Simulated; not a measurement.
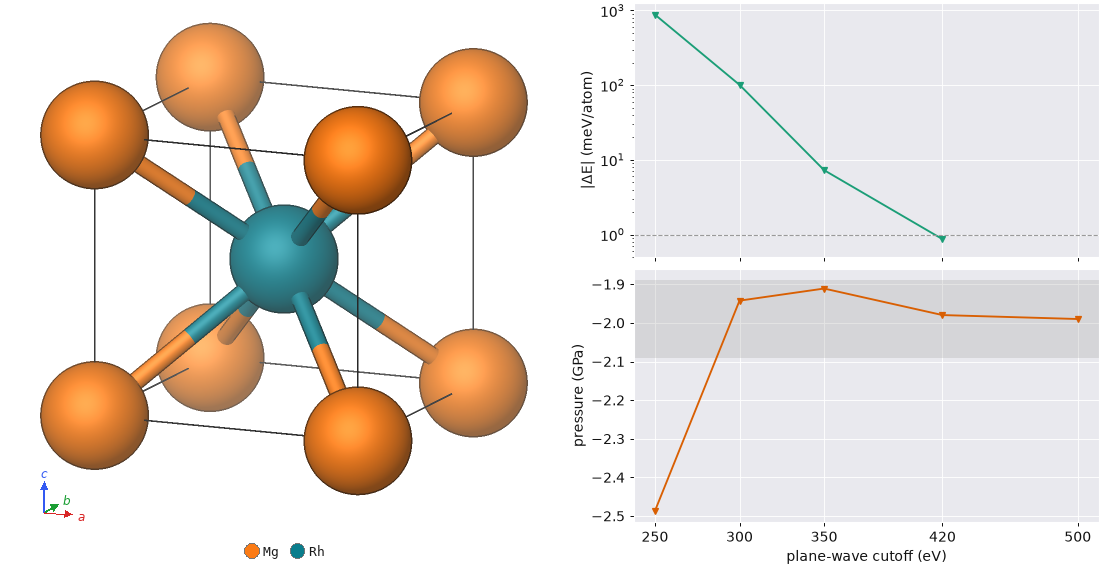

Beside the plot: the structure in its conventional cell.

Scan of the plane-wave cutoff (density cutoff scaled with it).
MgRh (Pm-3m, 2 atoms in the cell); DFT PBEsol, scalar-relativistic, plane waves, PAW; 14×14×14 k-mesh, Gaussian smearing of 0.1 eV.
ΔE is the free energy less its value at the largest setting, 500 eV.
Dashed lines or grey bands mark the tolerance: 1 meV/atom and 0.1 GPa.
The pressure holds the program's Pulay correction for the finite basis; without it, low cutoffs would be much further off.

**What is enough for the free energy to 1 meV/atom?**

The free energy is within 1 meV/atom of the largest setting's value from 420 eV on. It is off by 880 meV/atom at 250 eV, 100 meV/atom at 300 eV and 7.3 meV/atom at 350 eV (always above it). The smaller bases give higher energies, which fall towards the limit as the basis grows.

**And the pressure, to 0.1 GPa?**

The pressure is within 0.1 GPa of the largest setting's value from 300 eV on. It is −2.49 GPa at 250 eV and −1.99 GPa at 500 eV.

Cost: 5 timed runs behind this (PBEsol single point; inputs of 2 atoms) took 1.1 to 2.1 s of wall time each (median 1.4 s), on 2 threads (processor not recorded). The program was a development build.
